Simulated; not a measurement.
## Two runs on ZnNi

System: ZnNi (P4/mmm, 2 atoms in the cell).
Method of run A: DFT PBE, scalar-relativistic, plane waves, PAW, no spin polarisation.

The structure derives from an entry of the Crystallography Open Database. Text and figures count atoms from 1; the logs count them from 0 in places.

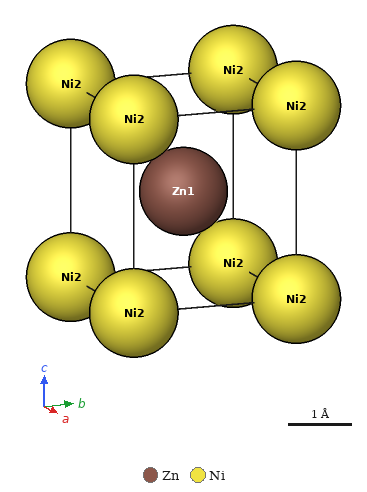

The structure as given in the input (spheres-only view of the cell of the calculation, seen slightly off an axis; atoms are numbered from 1 in the order of the input).

## Input file, run A
```yaml
crystal:
  lattice:
    - [2.7948467867, 0.0, 0.0]
    - [0.0, 2.7948467867, 0.0]
    - [0.0, 0.0, 3.1811878013]
  atoms:
    - { symbol: Zn, position: [0.5, 0.5, 0.5] }
    - { symbol: Ni, position: [0.0, 0.0, 0.0] }
basis:
  ecutwfc: 420
kpoints:
  mp_grid: { grid: [22, 22, 18] }
hamiltonian:
  xc: pbe
scf:
  occupations: { method: gaussian, width: 0.15 }
output:
  forces: true
  stress: true
  eigenvalues: true
```

Command:
```bash
dft run input.yaml --threads 2 --pin off --max-ram 5120MiB --backend cpu --events-out ev --progress --plain --runs-dir out
```

Hardware: 2 threads of Arm Neoverse N1, 98 GiB of memory available, shared host.

## Output, shortened to warnings, some set-up lines, iterations and results (run A)
```
Basis set: ecut = 420 eV, 495 PW (Γ), exchange–correlation on 40×40×48 points (8 copies of the dense FFT grid, shifted against one another)
Symmetry: 16 space group operations
k-points: 780 of 8712
Initial density: superposition of atomic densities (neutral atoms: chi_scale 0, normalization atom), corrected by the library's trained network
[...]
SCF iter   1: F=—  HF=-9159.242065 eV  |F-HF|=—  |Δ(HF+E_count)|=         —  Δρ=6.58e-3  dr2=5.57e-3  ethr=1.77e-3  ⟨swp⟩=5.0  Hψ=63728  notcnv=0
SCF iter   2: F=—  HF=-9159.242193 eV  |F-HF|=—  |Δ(HF+E_count)|=   1.28e-4  Δρ=3.99e-3  dr2=2.75e-3  ethr=1.86e-5  ⟨swp⟩=1.8  Hψ=24090  notcnv=0
SCF iter   3: F=—  HF=-9159.241858 eV  |F-HF|=—  |Δ(HF+E_count)|=   3.35e-4  Δρ=5.07e-4  dr2=4.02e-5  ethr=9.16e-6  ⟨swp⟩=1.2  Hψ=15064  notcnv=0
SCF iter   4: F=—  HF=-9159.241866 eV  |F-HF|=—  |Δ(HF+E_count)|=   7.91e-6  Δρ=9.79e-5  dr2=6.38e-7  ethr=1.34e-7  ⟨swp⟩=2.1  Hψ=22388  notcnv=0
SCF iter   5: F=—  HF=-9159.241866 eV  |F-HF|=—  |Δ(HF+E_count)|=   3.25e-7  Δρ=4.70e-5  dr2=2.60e-7  ethr=2.13e-9  ⟨swp⟩=2.0  Hψ=24694  notcnv=0
SCF iter   6: F=-9159.241866 eV  HF=-9159.241866 eV  |F-HF|=3.05e-8  |Δ(HF+E_count)|=   1.10e-7  Δρ=1.04e-5  dr2=2.03e-8  ethr=3.33e-10  ⟨swp⟩=3.6  Hψ=63029  notcnv=0
SCF 1 converged in 6 iterations: F = -9159.241866 eV  dr2 = 2.03e-8
SCF converged after 6 iterations
Free energy (F): -9159.241866 eV
Harris-Foulkes:  -9159.241866 eV  (|F-HF|=3.05e-8)
Internal energy: -9159.234033 eV  (E = F + TS)
E sigma→0 (E₀):  -9159.237949 eV
Entropy (-TS):   -0.007833 eV (-3.917 meV/atom)
Fermi energy:    14.498410 eV
--- Per-component energies (eV) ---
  E_band       = -248.382659
  E_kinetic    = 415.418332
  E_local      = -5202.528035  (includes V_loc(G=0)·N_el)
  E_nonlocal   = 1250.700564
  E_hartree    = 2187.650127
  E_xc         = -222.527639
  E_vxc        = -162.001380  (∫ρ·V_xc dr)
  E_paw        = -3458.945152  (= ΣΔE_a)
  E_vpaw       = -925.273341  (= ΣTr[D̂ρ^β])
  E_aug_tail   = 0.000120  (compensation charges beyond the density's cutoff)
  E_ewald      = -4129.002350
  E_smearing   = -0.007833  (= −TS)
  E_closure    = -0.000000  (closes the sum)
  Σ components = -9159.241866   (vs F -9159.241866, Δ=0.00e0)
--- Forces (eV/Å), atoms counted from 1 ---
  atom   1  Zn     0.00000000     0.00000000     0.00000000
  atom   2  Ni     0.00000000     0.00000000     0.00000000
  max |Σ_I F_I| component: 2.53e-29 eV/Å
--- Stress (GPa, compression-positive) ---
       -4.552248       0.000000       0.000000
        0.000000      -4.552248       0.000000
        0.000000       0.000000      -2.700941
  P = ⅓ Tr σ = -3.9351 GPa (-39.351 kbar)
```

Run B used a changed input.

## The two runs side by side

```tsv
quantity	run A	run B
outcome	converged	converged
free energy per atom (eV)	−4579.6209	−4579.6164
energy per atom, smearing taken to zero (eV)	−4579.6190	−4579.6146
gap on the mesh (eV)	0.00	0.00
pressure (GPa)	−3.94	−5.83
volume per atom (Å³)	12.42	12.62
largest force (eV/Å)	0.000	0.000
SCF iterations	6	6
irreducible k-points	780	780
plane waves at Γ	495	495
wall time (shared host)	17 s	17 s
```

Which change of the input explains these differences?

The change (lines with − go, lines with + come):
```diff
-    - [0.0, 0.0, 3.1811878013]
+    - [0.0, 0.0, 3.2303814271]
```

With the same functional and potentials, run B lies 4.5 meV per atom higher. The pressure goes from −3.94 to −5.83 GPa. The volume per atom goes from 12.42 to 12.62 Å³. The number of SCF iterations is the same.

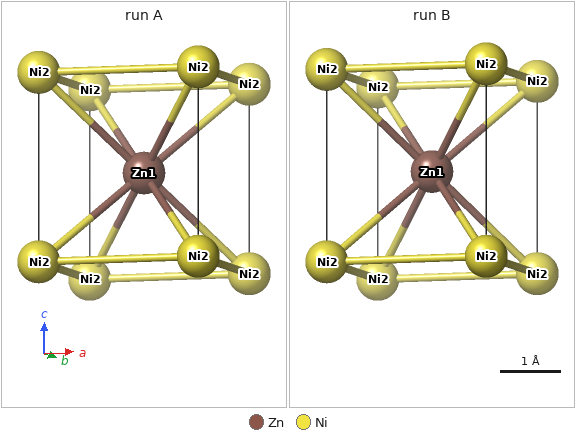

The two input geometries at one scale (ball-and-stick view of the cell of the calculation, seen at an oblique angle). No atom moves by more than 0.005 Å relative to the cell. Cell: a = b stay at 2.795 Å, c 3.181 → 3.230 Å (+1.5 %). Volume +1.5 %. Among the contacts that change: Zn1–Ni2 2.537 → 2.552 Å.

## Output, shortened to warnings, some set-up lines, iterations and results (run B)
```
Basis set: ecut = 420 eV, 495 PW (Γ), exchange–correlation on 40×40×48 points (8 copies of the dense FFT grid, shifted against one another)
Symmetry: 16 space group operations
k-points: 780 of 8712
Initial density: superposition of atomic densities (neutral atoms: chi_scale 0, normalization atom), corrected by the library's trained network
[...]
SCF iter   1: F=—  HF=-9159.232852 eV  |F-HF|=—  |Δ(HF+E_count)|=         —  Δρ=6.01e-3  dr2=4.70e-3  ethr=1.77e-3  ⟨swp⟩=5.0  Hψ=64176  notcnv=0
SCF iter   2: F=—  HF=-9159.233069 eV  |F-HF|=—  |Δ(HF+E_count)|=   2.17e-4  Δρ=3.68e-3  dr2=2.36e-3  ethr=1.57e-5  ⟨swp⟩=1.9  Hψ=25393  notcnv=0
SCF iter   3: F=—  HF=-9159.232798 eV  |F-HF|=—  |Δ(HF+E_count)|=   2.71e-4  Δρ=5.27e-4  dr2=4.96e-5  ethr=7.87e-6  ⟨swp⟩=1.2  Hψ=15027  notcnv=0
SCF iter   4: F=—  HF=-9159.232806 eV  |F-HF|=—  |Δ(HF+E_count)|=   7.91e-6  Δρ=1.48e-4  dr2=2.20e-6  ethr=1.65e-7  ⟨swp⟩=2.0  Hψ=23928  notcnv=0
SCF iter   5: F=—  HF=-9159.232805 eV  |F-HF|=—  |Δ(HF+E_count)|=   7.36e-7  Δρ=4.46e-5  dr2=2.22e-7  ethr=7.33e-9  ⟨swp⟩=2.0  Hψ=21044  notcnv=0
SCF iter   6: F=-9159.232805 eV  HF=-9159.232805 eV  |F-HF|=3.23e-9  |Δ(HF+E_count)|=   3.53e-9  Δρ=9.33e-6  dr2=8.69e-9  ethr=3.33e-10  ⟨swp⟩=5.6  Hψ=66569  notcnv=0
SCF 1 converged in 6 iterations: F = -9159.232805 eV  dr2 = 8.69e-9
SCF converged after 6 iterations
Free energy (F): -9159.232805 eV
Harris-Foulkes:  -9159.232805 eV  (|F-HF|=3.23e-9)
Internal energy: -9159.225410 eV  (E = F + TS)
E sigma→0 (E₀):  -9159.229108 eV
Entropy (-TS):   -0.007395 eV (-3.698 meV/atom)
Fermi energy:    14.201832 eV
--- Per-component energies (eV) ---
  E_band       = -255.947964
  E_kinetic    = 414.973851
  E_local      = -5237.821627  (includes V_loc(G=0)·N_el)
  E_nonlocal   = 1250.917340
  E_hartree    = 2201.670584
  E_xc         = -222.254173
  E_vxc        = -161.631704  (∫ρ·V_xc dr)
  E_paw        = -3459.193102  (= ΣΔE_a)
  E_vpaw       = -925.731633  (= ΣTr[D̂ρ^β])
  E_aug_tail   = 0.000107  (compensation charges beyond the density's cutoff)
  E_ewald      = -4107.518391
  E_smearing   = -0.007395  (= −TS)
  E_closure    = -0.000000  (closes the sum)
  Σ components = -9159.232805   (vs F -9159.232805, Δ=0.00e0)
--- Forces (eV/Å), atoms counted from 1 ---
  atom   1  Zn     0.00000000     0.00000000     0.00000000
  atom   2  Ni     0.00000000     0.00000000     0.00000000
  max |Σ_I F_I| component: 9.66e-30 eV/Å
--- Stress (GPa, compression-positive) ---
       -6.330519       0.000000       0.000000
        0.000000      -6.330519       0.000000
        0.000000       0.000000      -4.833648
  P = ⅓ Tr σ = -5.8316 GPa (-58.316 kbar)
```

For both runs: The run has no spin polarisation, so a magnetic state may lie lower. For run B: The cell is under a tension of 5.8 GPa at this level, so it is not at its volume of zero pressure.
